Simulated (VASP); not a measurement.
## Ta: geometry relaxation (part 2 of 4)

Continued. System: Ta (P-1, 1 atom in the cell). Method: Kohn-Sham DFT of a periodic cell, PBE, VASP PAW PBE potentials, recommended, no spin polarisation (VASP 6.6.1); cutoff 600 eV, 11×11×11 k-mesh, methfessel-paxton of 0.1 eV. The structure derives from an entry of the Crystallography Open Database. The run did not end well. It belongs to a series of runs on one base structure; here: cell sheared at random, sigma 0.01, atoms nudged by 0.01 A. The run did not end well; see the last part.

Geometry of the input (Å; fractional positions):
```
-0.0036  2.1023  2.0869
2.0916  -0.0082  2.0914
2.1147  2.1300  -0.0313
Ta 0.0000  0.0000  0.0000
```

## OSZICAR, continued
```
DAV:   1    -0.117397819002E+02   -0.36305E-01   -0.23275E+00 12015   0.157E+01    0.103E+00
DAV:   2    -0.117141043737E+02    0.25678E-01   -0.33631E-02 14094   0.195E+00    0.523E-01
DAV:   3    -0.117058947769E+02    0.82096E-02   -0.20175E-02 17142   0.130E+00    0.163E-01
DAV:   4    -0.117058903965E+02    0.43803E-05   -0.48363E-04 12540   0.277E-01    0.808E-02
DAV:   5    -0.117058894885E+02    0.90804E-06   -0.29199E-05 17272   0.544E-02    0.210E-02
DAV:   6    -0.117058898953E+02   -0.40682E-06   -0.89772E-07  6637   0.134E-02
  30 F= -.11705890E+02 E0= -.11705939E+02  d E =-.224146E-01
       N       E                     dE             d eps       ncg     rms          rms(c)
DAV:   1    -0.117358272471E+02   -0.29938E-01   -0.86650E-01 12023   0.960E+00    0.637E-01
DAV:   2    -0.117259009391E+02    0.99263E-02   -0.12923E-02 14246   0.119E+00    0.320E-01
DAV:   3    -0.117228114398E+02    0.30895E-02   -0.76832E-03 16259   0.786E-01    0.988E-02
DAV:   4    -0.117228038191E+02    0.76207E-05   -0.20822E-04 12582   0.172E-01    0.425E-02
DAV:   5    -0.117228034025E+02    0.41665E-06   -0.10528E-05 17203   0.335E-02    0.156E-02
DAV:   6    -0.117228035306E+02   -0.12810E-06   -0.56651E-07  6265   0.106E-02
  31 F= -.11722804E+02 E0= -.11722780E+02  d E =-.169136E-01
       N       E                     dE             d eps       ncg     rms          rms(c)
DAV:   1    -0.118917777808E+02   -0.16897E+00   -0.79718E+00 12019   0.290E+01    0.197E+00
DAV:   2    -0.117921397235E+02    0.99638E-01   -0.12920E-01 14214   0.348E+00    0.982E-01
DAV:   3    -0.117618519165E+02    0.30288E-01   -0.82051E-02 16277   0.240E+00    0.305E-01
DAV:   4    -0.117618827194E+02   -0.30803E-04   -0.16896E-03 12587   0.500E-01    0.154E-01
DAV:   5    -0.117618854087E+02   -0.26893E-05   -0.10237E-04 17201   0.102E-01    0.368E-02
DAV:   6    -0.117618860845E+02   -0.67573E-06   -0.38361E-06 12431   0.278E-02
  32 F= -.11761886E+02 E0= -.11761922E+02  d E =-.559962E-01
       N       E                     dE             d eps       ncg     rms          rms(c)
DAV:   1    -0.123972544876E+02   -0.63537E+00   -0.33834E+01 12025   0.592E+01    0.425E+00
DAV:   2    -0.119017940877E+02    0.49546E+00   -0.64156E-01 13969   0.709E+00    0.209E+00
DAV:   3    -0.117561449905E+02    0.14565E+00   -0.43850E-01 16167   0.503E+00    0.667E-01
DAV:   4    -0.117563441577E+02   -0.19917E-03   -0.72186E-03 12614   0.990E-01    0.413E-01
DAV:   5    -0.117563927175E+02   -0.48560E-04   -0.48669E-04 16924   0.241E-01    0.650E-02
DAV:   6    -0.117563919777E+02    0.73982E-06   -0.27677E-05 12627   0.612E-02    0.118E-02
DAV:   7    -0.117563909433E+02    0.10344E-05   -0.36353E-06 12193   0.192E-02    0.239E-03
DAV:   8    -0.117563908492E+02    0.94144E-07   -0.13630E-07  6208   0.444E-03
  33 F= -.11756391E+02 E0= -.11756288E+02  d E =-.505010E-01
       N       E                     dE             d eps       ncg     rms          rms(c)
DAV:   1    -0.119687102474E+02   -0.21232E+00   -0.10625E+01 12039   0.340E+01    0.243E+00
DAV:   2    -0.118159079170E+02    0.15280E+00   -0.20720E-01 14020   0.438E+00    0.116E+00
DAV:   3    -0.117725217562E+02    0.43386E-01   -0.12715E-01 16077   0.302E+00    0.391E-01
DAV:   4    -0.117725918749E+02   -0.70119E-04   -0.21916E-03 12587   0.561E-01    0.229E-01
DAV:   5    -0.117725982823E+02   -0.64074E-05   -0.17639E-04 16709   0.133E-01    0.483E-02
DAV:   6    -0.117725995860E+02   -0.13037E-05   -0.46696E-06 12553   0.300E-02    0.466E-03
DAV:   7    -0.117725995692E+02    0.16797E-07   -0.29729E-07  6371   0.653E-03
  34 F= -.11772600E+02 E0= -.11772567E+02  d E =-.667097E-01
       N       E                     dE             d eps       ncg     rms          rms(c)
DAV:   1    -0.117988642528E+02   -0.26265E-01   -0.80392E-01 12020   0.936E+00    0.654E-01
DAV:   2    -0.117880556768E+02    0.10809E-01   -0.14085E-02 14149   0.122E+00    0.318E-01
DAV:   3    -0.117848947589E+02    0.31609E-02   -0.83744E-03 16378   0.800E-01    0.102E-01
DAV:   4    -0.117848970314E+02   -0.22725E-05   -0.15666E-04 12666   0.155E-01    0.560E-02
DAV:   5    -0.117848962216E+02    0.80972E-06   -0.12056E-05 17180   0.339E-02    0.118E-02
DAV:   6    -0.117848961179E+02    0.10377E-06   -0.39243E-07  6340   0.922E-03
  35 F= -.11784896E+02 E0= -.11784798E+02  d E =-.122965E-01
       N       E                     dE             d eps       ncg     rms          rms(c)
DAV:   1    -0.119280715149E+02   -0.14318E+00   -0.72158E+00 12032   0.281E+01    0.191E+00
DAV:   2    -0.118359039201E+02    0.92168E-01   -0.11714E-01 14231   0.346E+00    0.933E-01
DAV:   3    -0.118080565050E+02    0.27847E-01   -0.70539E-02 16551   0.235E+00    0.301E-01
DAV:   4    -0.118081407287E+02   -0.84224E-04   -0.12254E-03 12756   0.433E-01    0.174E-01
DAV:   5    -0.118081527954E+02   -0.12067E-04   -0.87506E-05 17035   0.925E-02    0.297E-02
DAV:   6    -0.118081534468E+02   -0.65143E-06   -0.26327E-06 12424   0.209E-02
  36 F= -.11808153E+02 E0= -.11808545E+02  d E =-.355539E-01
       N       E                     dE             d eps       ncg     rms          rms(c)
DAV:   1    -0.118337215382E+02   -0.25569E-01   -0.14804E+00 12036   0.127E+01    0.839E-01
DAV:   2    -0.118158597008E+02    0.17862E-01   -0.21829E-02 14238   0.158E+00    0.427E-01
DAV:   3    -0.118098500218E+02    0.60097E-02   -0.15376E-02 16645   0.113E+00    0.142E-01
DAV:   4    -0.118098688126E+02   -0.18791E-04   -0.28826E-04 12579   0.219E-01    0.859E-02
DAV:   5    -0.118098685042E+02    0.30837E-06   -0.15750E-05 17024   0.414E-02    0.135E-02
DAV:   6    -0.118098685625E+02   -0.58317E-07   -0.34714E-07  6465   0.804E-03
  37 F= -.11809869E+02 E0= -.11810346E+02  d E =-.372690E-01
       N       E                     dE             d eps       ncg     rms          rms(c)
DAV:   1    -0.118791415843E+02   -0.69273E-01   -0.30427E+00 12046   0.221E+01    0.209E+00
DAV:   2    -0.118257540658E+02    0.53388E-01   -0.74332E-02 12527   0.352E+00    0.824E-01
DAV:   3    -0.118107490535E+02    0.15005E-01   -0.47387E-02 13651   0.257E+00    0.347E-01
DAV:   4    -0.118109500845E+02   -0.20103E-03   -0.12334E-03 13792   0.410E-01    0.881E-02
DAV:   5    -0.118108776258E+02    0.72459E-04   -0.33725E-04 12848   0.226E-01    0.449E-02
DAV:   6    -0.118108787858E+02   -0.11600E-05   -0.60616E-06 13441   0.320E-02    0.474E-03
DAV:   7    -0.118108788048E+02   -0.19032E-07   -0.51056E-07  6571   0.879E-03
  38 F= -.11810879E+02 E0= -.11811179E+02  d E =-.101024E-02
       N       E                     dE             d eps       ncg     rms          rms(c)
DAV:   1    -0.118279183828E+02   -0.17040E-01   -0.65273E-01 12043   0.104E+01    0.956E-01
DAV:   2    -0.118164462288E+02    0.11472E-01   -0.16462E-02 12510   0.165E+00    0.376E-01
DAV:   3    -0.118133301949E+02    0.31160E-02   -0.10057E-02 13824   0.117E+00    0.153E-01
DAV:   4    -0.118133599614E+02   -0.29766E-04   -0.24879E-04 13952   0.181E-01    0.386E-02
DAV:   5    -0.118133479817E+02    0.11980E-04   -0.60811E-05 12610   0.955E-02    0.215E-02
DAV:   6    -0.118133477505E+02    0.23128E-06   -0.10586E-06 10918   0.134E-02
  39 F= -.11813348E+02 E0= -.11813688E+02  d E =-.347919E-02
       N       E                     dE             d eps       ncg     rms          rms(c)
DAV:   1    -0.118211266245E+02   -0.77786E-02   -0.28979E-01 12046   0.553E+00    0.408E-01
DAV:   2    -0.118167223226E+02    0.44043E-02   -0.53370E-03 13666   0.780E-01    0.200E-01
DAV:   3    -0.118154033773E+02    0.13189E-02   -0.37118E-03 15558   0.547E-01    0.664E-02
DAV:   4    -0.118154092628E+02   -0.58855E-05   -0.81490E-05 12564   0.110E-01    0.455E-02
DAV:   5    -0.118154104724E+02   -0.12096E-05   -0.43574E-06 15365   0.216E-02    0.594E-03
DAV:   6    -0.118154104874E+02   -0.14978E-07   -0.94602E-08  6326   0.369E-03
  40 F= -.11815410E+02 E0= -.11815759E+02  d E =-.206274E-02
```

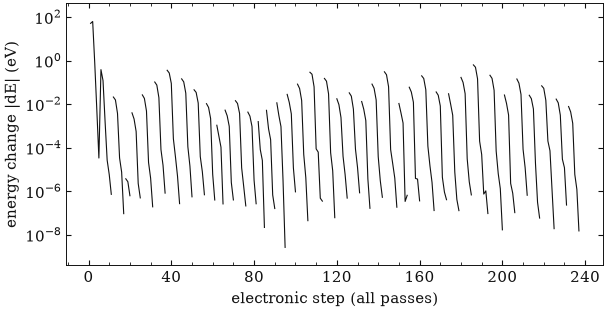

Figure 1. Convergence of the self-consistent field: energy change |dE| against the electronic step. Each stretch between dotted lines is the SCF of one geometry step of a relaxation. The 40 ionic steps take 3 to 11 electronic steps each. The density is held fixed in the first few steps, and dE rises again when its update begins.

## Parts of OUTCAR
```
SYSTEM = Ta
   EDIFF = 1E-6
   EDIFFG = -0.005
   ENCUT = 600
   GGA = PE
   IBRION = 2
   ISIF = 3
   ISMEAR = 1
   LASPH = .True.
   LREAL = .False.
   NELM = 100
   NSW = 40
   PREC = Accurate

 ion  position               nearest neighbor table
   1  0.000  0.000  0.000-

  LATTYP: Found a triclinic cell.
 ALAT       =     2.9738965916
 B/A-ratio  =     0.9946030582
 C/A-ratio  =     1.0073546502
 COS(alpha) =     0.0000397785
 COS(beta)  =     0.4905183943
 COS(gamma) =     0.5012455997

  Lattice vectors:

 A1 = (  -2.0951877400,   2.1105042700,  -0.0045823400)
 A2 = (  -2.0915742200,   0.0081958600,  -2.0914365600)
 A3 = (  -2.1183065300,  -0.0277011400,   2.1181688700)

Analysis of symmetry for initial positions (statically):
=====================================================================
 Subroutine PRICEL returns:
 Original cell was already a primitive cell.

 Routine SETGRP: Setting up the symmetry group for a
 triclinic supercell.

 Subroutine GETGRP returns: Found  2 space group operations
 (whereof  2 operations were pure point group operations)
 out of a pool of  2 trial point group operations.

The static configuration has the point symmetry S_2 .

Analysis of symmetry for dynamics (positions and initial velocities):
=====================================================================
 Subroutine PRICEL returns:
 Original cell was already a primitive cell.

 Routine SETGRP: Setting up the symmetry group for a
 triclinic supercell.

 Subroutine GETGRP returns: Found  2 space group operations
 (whereof  2 operations were pure point group operations)
 out of a pool of  2 trial point group operations.

The dynamic configuration has the point symmetry S_2 .

 Subroutine INISYM returns: Found  2 space group operations
 (whereof  2 operations are pure point group operations),
 and found     1 'primitive' translations

----------------------------------------------------------------------------------------

                                     Primitive cell

  volume of cell :      18.7850

  direct lattice vectors                    reciprocal lattice vectors
    -0.003613520  2.102308410  2.086854220    -0.237131612  0.238926659  0.238083519
     2.091574220 -0.008195860  2.091436560     0.240130239 -0.234918130  0.237073616
     2.114693010  2.130009550 -0.031314650     0.234971649  0.232758168 -0.234074989

  length of vectors
     2.962207664  2.957846645  3.001640854     0.412311911  0.411160502  0.405190253

  position of ions in fractional coordinates (direct lattice)
     0.000000000  0.000000000  0.000000000

  ion indices of the primitive-cell ions
   primitive index   ion index
                 1           1

----------------------------------------------------------------------------------------

 KPOINTS: k-points

Automatic generation of k-mesh.
 Grid dimensions read from file:
 generate k-points for:   11   11   11

 Generating k-lattice:

  Cartesian coordinates                     Fractional coordinates (reciprocal lattice)
    -0.021557419  0.021720605  0.021643956     0.090909091 -0.000000000 -0.000000000
     0.021830022 -0.021356194  0.021552147     0.000000000  0.090909091  0.000000000
     0.021361059  0.021159833 -0.021279544    -0.000000000 -0.000000000  0.090909091

  Length of vectors
     0.037482901  0.037378227  0.036835478

  Shift w.r.t. Gamma in fractional coordinates (k-lattice)
     0.000000000  0.000000000  0.000000000

 Subroutine IBZKPT returns following result:
 ===========================================

 Found    666 irreducible k-points:

 Following reciprocal coordinates:
            Coordinates               Weight
  0.000000  0.000000  0.000000      1.000000
  0.090909 -0.000000 -0.000000      2.000000
  0.181818  0.000000 -0.000000      2.000000
  0.272727 -0.000000 -0.000000      2.000000
  0.363636  0.000000  0.000000      2.000000
  0.454545 -0.000000 -0.000000      2.000000
 -0.000000  0.090909 -0.000000      2.000000
  0.090909  0.090909 -0.000000      2.000000
  0.181818  0.090909  0.000000      2.000000
  0.272727  0.090909 -0.000000      2.000000
  0.363636  0.090909 -0.000000      2.000000
  0.454545  0.090909 -0.000000      2.000000
 -0.454545  0.090909  0.000000      2.000000
 -0.363636  0.090909 -0.000000      2.000000
 -0.272727  0.090909  0.000000      2.000000
 -0.181818  0.090909 -0.000000      2.000000
 -0.090909  0.090909  0.000000      2.000000
  0.000000  0.181818  0.000000      2.000000
  0.090909  0.181818  0.000000      2.000000
  0.181818  0.181818  0.000000      2.000000
  0.272727  0.181818 -0.000000      2.000000
  0.363636  0.181818 -0.000000      2.000000
  0.454545  0.181818 -0.000000      2.000000
 -0.454545  0.181818  0.000000      2.000000
 [... further k-points ...]
   k-points           NKPTS =    666   k-points in BZ     NKDIM =    666   number of bands    NBANDS=      9
   number of dos      NEDOS =    301   number of ions     NIONS =      1
   total plane-waves  NPLWV =  13824
   dimension x,y,z NGX =    24 NGY =   24 NGZ =   24
   dimension x,y,z NGXF=    48 NGYF=   48 NGZF=   48
   ions per type =               1
   NGX,Y,Z   is equivalent  to a cutoff of  13.47, 13.49, 13.29 a.u.
   NGXF,Y,Z  is equivalent  to a cutoff of  26.94, 26.98, 26.58 a.u.
 SYSTEM =  Ta
   PREC   = accura    normal or accurate (medium, high low for compatibility)
   ISTART =      0    job   : 0-new  1-cont  2-samecut
   ICHARG =      2    charge: 1-file 2-atom 10-const
   ISPIN  =      1    spin polarized calculation?
   LNONCOLLINEAR =      F non collinear calculations
   LSORBIT =      F    spin-orbit coupling
   LASPH  =      T    aspherical Exc in radial PAW
   ENCUT  =  600.0 eV  44.10 Ry    6.64 a.u.   5.92  5.91  6.00*2*pi/ulx,y,z
   NELM   =    100;   NELMIN=  2; NELMDL= -5     # of ELM steps
   EDIFF  = 0.1E-05   stopping-criterion for ELM
   LREAL  =      F    real-space projection
   EDIFFG = -.5E-02   stopping-criterion for IOM
   NSW    =     40    number of steps for IOM
   IBRION =      2    ionic relax: 0-MD 1-quasi-New 2-CG
   NFREE  =      1    steps in history (QN), initial steepest desc. (CG)
   ISIF   =      3    stress and relaxation
   ISYM   =      2    0-nonsym 1-usesym 2-fastsym
   POTIM  = 0.5000    time-step for ionic-motion
   TEBEG  =    0.0;   TEEND  =   0.0 temperature during run
   PSTRESS=    0.0 pullay stress
   NELECT =      11.0000    total number of electrons
   NUPDOWN=      -1.0000    fix difference up-down
   EMIN   =  10.00;   EMAX   =-10.00  energy-range for DOS
   EFERMI =   0.00;   METHOD = LEGACY
   ISMEAR =     1;   SIGMA  =   0.10  broadening in eV -4-tet -1-fermi 0-gaus
   EFERMI_NEDOS =   21; number of points for ismear=-14 and -15
   IALGO  =     38    algorithm
   IMIX   =      4    mixing-type and parameters
     AMIX     =   0.40;   BMIX     =  1.00
     AMIX_MAG =   1.60;   BMIX_MAG =  1.00
  volume/ion in A,a.u.               =      18.79       126.77
  Fermi-wavevector in a.u.,A,eV,Ry     =   1.369625  2.588217 25.522812  1.875874
  Thomas-Fermi vector in A             =   2.495484
   LORBIT       =      0    0 simple, 1 ext, 2 COOP (PROOUT), +10 PAW based schemes
   GGA     = PE    functional components
   LHFCALC =     F    Hartree Fock is set to
   AEXX    =    0.0000 exact exchange contribution
   IVDW    =     0    specifies the selected vdW correction
   LEPSILON=     F    determine dielectric tensor
   LRPA    =     F    only Hartree local field effects (RPA)
 conjugate gradient relaxation of ions
 non-spin polarized calculation
 Methfessel and Paxton  Order N= 1 SIGMA  =   0.10
  energy-cutoff  :      600.00
  volume of cell :       18.79
 maximum number of plane-waves:       639
   NGX = 11   NGY = 11   NGZ = 11

--------------------------------------- Ionic step        1  -------------------------------------------

 number of electron      11.0000001 magnetization

 Free energy of the ion-electron system (eV)
  ---------------------------------------------------
  ext. energy  EPLUGINS =         0.00000000
  ---------------------------------------------------
  free energy    TOTEN  =       -11.56436696 eV

  energy without entropy =      -11.56398867  energy(sigma->0) =      -11.56424087

------------------------ aborting loop because EDIFF is reached ----------------------------------------

  FORCE on cell =-STRESS in cart. coord.  units (eV):
  Direction    XX          YY          ZZ          XY          YZ          ZX
  --------------------------------------------------------------------------------------
  -------------------------------------------------------------------------------------
  Total        0.0328886      0.1781655      0.0475351     -0.0473313      0.1164809      0.0820151
  in kB        2.8050740     15.1957582      4.0542710     -4.0368912      9.9346728      6.9950779
  external PRESSURE =       7.3517011 kB  Pullay stress =       0.0000000 kB

 VOLUME and BASIS-vectors are now :
 -----------------------------------------------------------------------------
  energy-cutoff  :      600.00
  volume of cell :       18.79
      direct lattice vectors                 reciprocal lattice vectors
    -0.003613520  2.102308410  2.086854220    -0.237131612  0.238926659  0.238083519
     2.091574220 -0.008195860  2.091436560     0.240130239 -0.234918130  0.237073616
     2.114693010  2.130009550 -0.031314650     0.234971649  0.232758168 -0.234074989

 POSITION                                       TOTAL-FORCE (eV/Angst)
 -----------------------------------------------------------------------------------
      0.00000      0.00000      0.00000         0.000000      0.000000     -0.000000
 -----------------------------------------------------------------------------------
    total drift:                               -0.000000      0.000000     -0.000000

  FREE ENERGIE OF THE ION-ELECTRON SYSTEM (eV)
  ---------------------------------------------------
  free  energy   TOTEN  =       -11.5643669627 eV

  energy  without entropy=      -11.5639886716  energy(sigma->0) =      -11.56424087

--------------------------------------- Ionic step        2  -------------------------------------------

 number of electron      11.0000001 magnetization
```

The PBE cell relaxation behind this lasted 11 min of wall time on one MPI rank of Intel Xeon 6975P-C (Granite Rapids). Launch command: `mpirun -np 1 vasp_std > vasp.out`. The host was shared with other jobs, which can slow a run.
